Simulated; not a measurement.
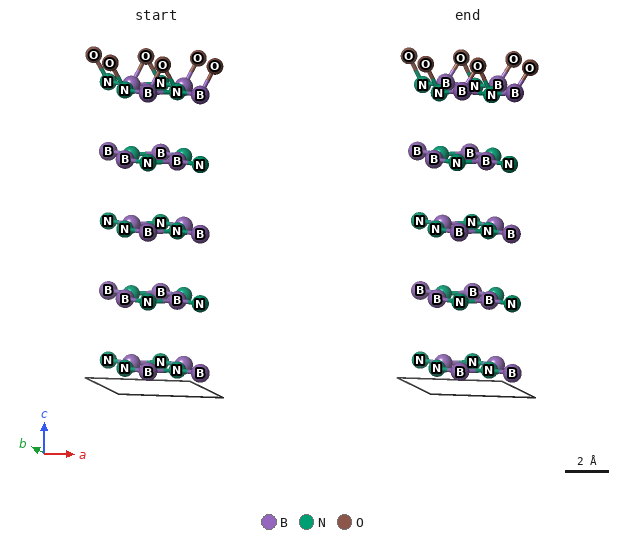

The structure of a slab of composition B₅N₅O (cut from the P6_3/mmc phase) before (left) and after (right) a constrained relaxation, at one scale.

Style: ball-and-stick. Shown: the 2 × 2 repeat of the cell, outlined in the plane, without the vacuum, slightly off an axis.

Case: O put at a bridge B-N site. The slab is the (0 0 1) face of BN with O on it. 4 atoms are held fixed.

Computed with an electronic-structure code, DFT PBE+D3(BJ), scalar-relativistic, plane waves, PAW. (plane-wave cutoff 420 eV; k-point mesh 12 × 12 × 1; occupations gaussian; smearing width 0.05 eV; collinear spin; dipole correction; atoms relaxed in a fixed cell; force threshold 0.03 eV/Å; at most 70 steps)

Q: Summarise the run.

A: The largest move is that of an N atom, 0.18 Å at 39° to the normal (−c side). Largest moves by element: N 0.18 Å, O 0.18 Å, B 0.15 Å. The lattice vectors keep their values. Among the contacts that change: B–O 1.505 → 1.398 Å, N–O 1.505 → 1.551 Å, B–N 1.447 → 1.465 Å. Bond angles that change, for instance: N–B–O 103.9° → 114.0°, B–N–O 103.9° → 94.0°, B–N–O 61.3° → 55.1°. The energy falls by 0.357 eV per cell of the calculation in 5 accepted moves (6 points after the start). Largest force component left free by the constraints: 3.3 eV/Å at the start, 0.0052 eV/Å at the end. The line search rejected the trial step at point 2 of the run, counted from 0. The program noted that the starting moments weren't kept. Cost: 5.2 min on 1 thread of Intel(R) Xeon(R) 6975P-C (Granite Rapids) (shared host), peak memory 0.75 GiB.

Limits of the set-up: the periodic images lie only 2.5 Å apart, so the values are limited by the cell's size.
